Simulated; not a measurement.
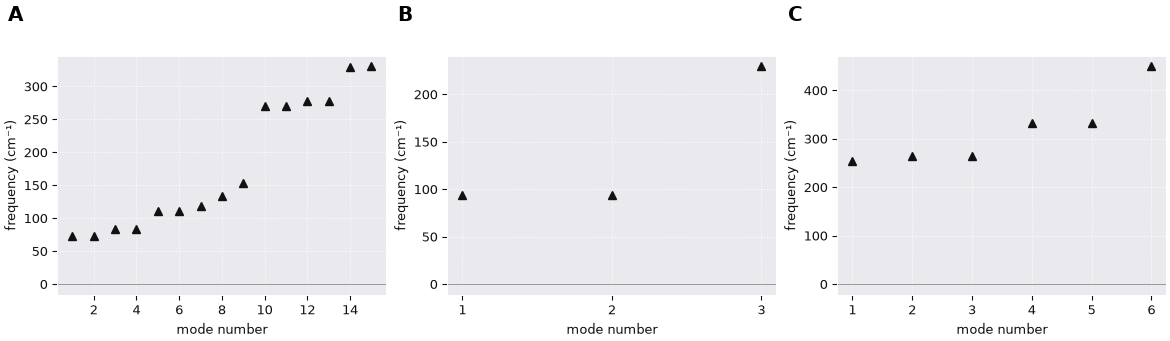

Each panel shows the zone-centre optical phonon frequencies (the three acoustic modes are left out) for one of these solids: Al₂Ru, I4/mmm (No. 139), 13.4 Å³/atom; Hf₂S, P6_3/mmc (No. 194), 18.4 Å³/atom; Ti, P6_3/mmc (No. 194), 15.8 Å³/atom.

Computed with an electronic-structure code: harmonic phonon frequencies at the zone centre with atoms at rest in the given cell, without the long-range term of polar modes, the three translations left out, imaginary frequencies are negative; plane waves with PAW datasets, Γ-centred k mesh. Level: LDA, no spin polarisation.

Question: Which panel belongs to which solid?

Answer: A is Hf₂S (modes from 73.3 to 330.4 cm⁻¹); B is Ti (modes from 93.5 to 229.5 cm⁻¹); C is Al₂Ru (modes from 254.2 to 449.4 cm⁻¹).

For Al₂Ru, limits of the calculation: metal sensitive to the k mesh.

For Hf₂S, limits of the calculation: metal sensitive to the k mesh.

For Ti, limits of the calculation: metal sensitive to the k mesh.

Cost: 3 timed runs behind this (LDA phonon) took 85 s to 6.4 min of wall time each, on 1 to 2 threads of AMD EPYC 9R45 (Zen 5) or Intel Xeon Platinum 8259CL (Skylake/Cascade Lake). The hosts were shared, and the program was a development build.
